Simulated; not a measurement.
Here is a crystal structure:

```xyz
2
Lattice="3.5496 0.0000 0.0000 -1.7748 3.0740 0.0000 0.0000 0.0000 5.5900" Properties=species:S:1:pos:R:3 pbc="T T T"
Pb    0.0000    2.0494    1.3975
Pb    1.7748    1.0247    4.1925
```

Summarise the structure in words.

The element is lead. Space group P6_3/mmc (No. 194), lattice primitive hexagonal. It belongs to the family called hexagonal close-packed (Mg type). The cell holds two atoms.

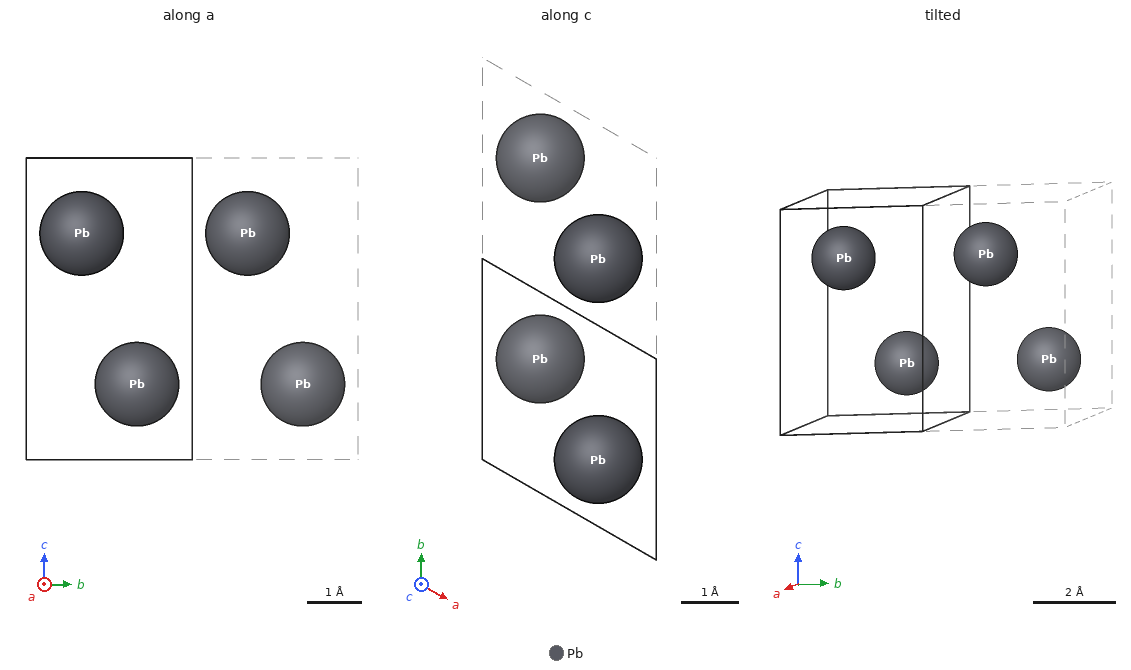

We look at a spheres-only model of the crystal along the a axis, along the c axis and slightly off an axis. The picture spans 1×2×1 cells, one conventional unit cell being drawn with solid lines. Colours: lead dark grey.

Source of the structure: a structure as deposited in the Crystallography Open Database. The cell was then strained or its atoms displaced on purpose. It was run through an electronic-structure code as a DFT input.

Time and hardware: the run behind this (2 atoms in its input) needed 25 s (wall time) on one thread of Arm Neoverse V2, with a peak memory of 0.43 GiB. The host was shared, so the time is rough. The program was a development build.
